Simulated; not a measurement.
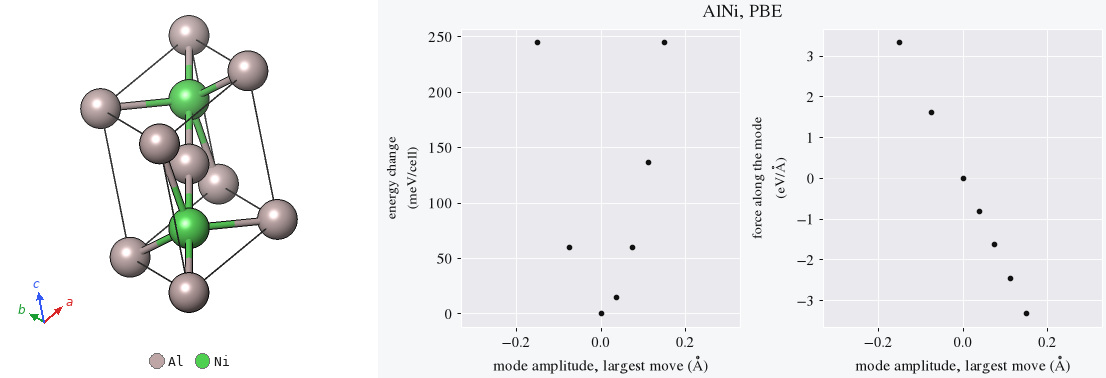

The figure shows the energy change and force along the mode against mode amplitude for AlNi, space group Pm-3m (No. 221). The cell is drawn beside the plot.

Structure:
```xyz
4
Lattice="-2.8931 0.0000 -2.8931 0.0000 -2.8931 -2.8931 -2.8931 -2.8931 0.0000" Properties=species:S:1:pos:R:3 pbc="T T T"
Al    0.0000    0.0000    0.0000
Al   -2.8931   -2.8931   -2.8931
Ni   -1.4465   -1.4465   -1.4465
Ni   -4.3396   -4.3396   -4.3396
```

Displacement pattern for amplitude 1 (x, y, z for each atom, in the order of the cell):
```tsv
atom	x	y	z
Al1	-0.71	-0.71	0.00
Al2	0.71	0.71	0.00
Ni3	0.00	0.00	0.00
Ni4	0.00	0.00	0.00
```

Calculation: a normal mode of the cell frozen into a crystal at growing amplitude, by plane-wave density functional theory with PAW datasets, free energies less that of the undisturbed cell; scalar-relativistic. Level: PBE, no spin polarisation.

wave cutoff 420 eV; k mesh 18×18×18; occupations Gaussian; smearing width 0.15 eV; k shift (0, 0, 0) (mesh steps); start relaxed.

The points at mode amplitude −0.225, −0.075, 0.15 and 0.3 follow from computed ones by symmetry.

The points at mode amplitude −0.3000 Å, −0.2250 Å, 0.1875 Å, 0.2250 Å, 0.2625 Å and 0.3000 Å are left out of the plot. What values does the calculation give there?

| mode amplitude, largest move (Å) | energy change (meV/cell) | force along the mode (eV/Å) |
| --- | --- | --- |
| −0.3000 | 1032.5 | 7.3 |
| −0.2250 | 563.6 | 5.2 |
| 0.1875 | 386.4 | −4.2 |
| 0.2250 | 563.6 | −5.2 |
| 0.2625 | 778.2 | −6.2 |
| 0.3000 | 1032.5 | −7.3 |

Caveats: no spin polarisation, a magnetic state may lie lower.

Cost: 9 of the runs behind this (PBE single point; inputs of 4 atoms) took 5.6 to 19 s of wall time each (median 18 s), on 2 threads of Arm Neoverse V2. Launch command: `dft run input.yaml --threads 2 --pin off --max-ram 5120MiB --backend cpu --events-out ev --progress --plain --runs-dir out`. The hosts were shared with other jobs. The program was a development build.
